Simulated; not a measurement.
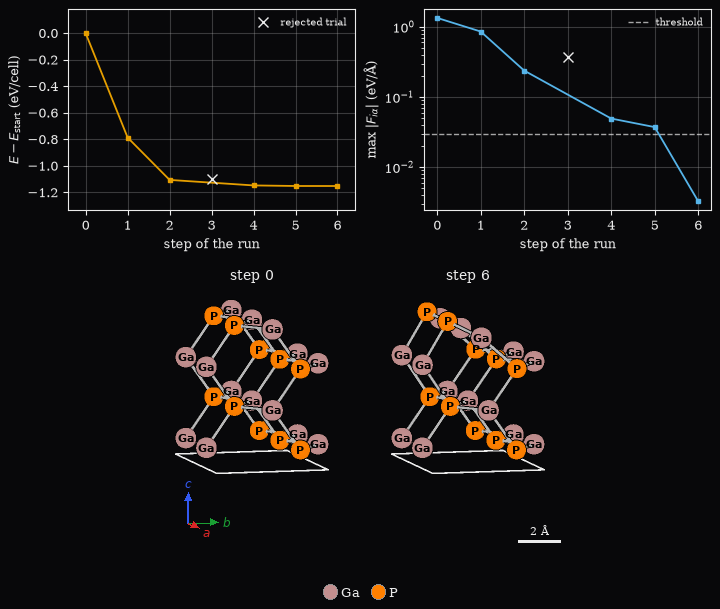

First and last geometry of a constrained relaxation of a slab of composition GaP (cut from the F-43m phase), with the history of the run. The picture is a ball-and-stick view of the cell of the calculation, outlined in the plane, without the vacuum (origin shifted), seen slightly off an axis.

Case: clean slab, lower half held. The slab is the (1 1 0) face of GaP. 8 atoms are held fixed.

Method: DFT PBE, scalar-relativistic, plane waves, PAW.

Input
```yaml
crystal:
  lattice:
    - [7.7853497811, 0.0, 0.0]
    - [0.0, 5.5050736241, 0.0]
    - [0.0, 0.0, 22.8390123358]
  atoms:
    - { symbol: Ga, position: [0.25, 0.5, 0.3721702092] }
    - { symbol: Ga, position: [0.75, 0.5, 0.3721702092] }
    - { symbol: P, position: [0.5, 0.25, 0.3721702092] }
    - { symbol: P, position: [0.0, 0.25, 0.3721702092] }
    - { symbol: Ga, position: [0.5, 0.0, 0.4573900697] }
    - { symbol: Ga, position: [0.0, 0.0, 0.4573900697] }
    - { symbol: P, position: [0.75, 0.75, 0.4573900697] }
    - { symbol: P, position: [0.25, 0.75, 0.4573900697] }
    - { symbol: Ga, position: [0.75, 0.5, 0.5426099303] }
    - { symbol: Ga, position: [0.25, 0.5, 0.5426099303] }
    - { symbol: P, position: [0.0, 0.25, 0.5426099303] }
    - { symbol: P, position: [0.5, 0.25, 0.5426099303] }
    - { symbol: Ga, position: [0.0, 0.0, 0.6278297908] }
    - { symbol: Ga, position: [0.5, 0.0, 0.6278297908] }
    - { symbol: P, position: [0.25, 0.75, 0.6278297908] }
    - { symbol: P, position: [0.75, 0.75, 0.6278297908] }
basis:
  ecutwfc: 420
kpoints:
  mp_grid: { grid: [4, 5, 1] }
hamiltonian:
  xc: pbe
scf:
  occupations: { method: gaussian, width: 0.05 }
output:
  forces: true
  eigenvalues: true
  write_density: true
  write_potential: true
  elf: true
  volumetric_format: npy
relax:
  adjacent_minimum: "off"
  f_tol: 0.03
  max_steps: 70
  constraints: [{ sites: [0, 1, 2, 3, 4, 5, 6, 7] }]
efield:
  axis: 3
  dipole_correction: true
  ramp_width: 0.04
```

Run as
```bash
dft run input.yaml --threads 4 --pin off --max-ram 10240MiB --backend cpu --events-out ev --progress --plain --runs-dir out
```

Q: Did the run converge, and what did it change?

A: It converged. The largest moves, 0.52 Å, are those of Ga13 and Ga14. Ga13 goes at 42° to the normal (−c side). By element the largest moves are Ga 0.52 Å, P 0.24 Å. The lattice vectors keep their values. Some distances before and after: P7–Ga9 2.384 → 2.461 Å, P11–Ga13 2.384 → 2.332 Å, Ga13–P15 2.384 → 2.341 Å, Ga5–P12 2.384 → 2.411 Å. Among the angles between lasting bonds that change: Ga10–P15–Ga13 109.5° → 92.4°, Ga5–P12–Ga14 109.5° → 95.9°, P11–Ga13–P15 109.5° → 122.5°. The energy falls by 1.152 eV per cell of the calculation in 5 accepted moves (6 points after the start). Largest force component left free by the constraints: 1.3 eV/Å at the start, 0.0033 eV/Å at the end. The line search rejected the trial step at point 3 of the run, counted from 0.

Run time: a run of the PBE relaxation behind this (16 atoms in its input) took 2.6 min of wall time on 4 threads of Intel Xeon Platinum 8375C (Ice Lake), with a peak memory of 2.2 GiB. The host was shared with other jobs. The program was a development build.
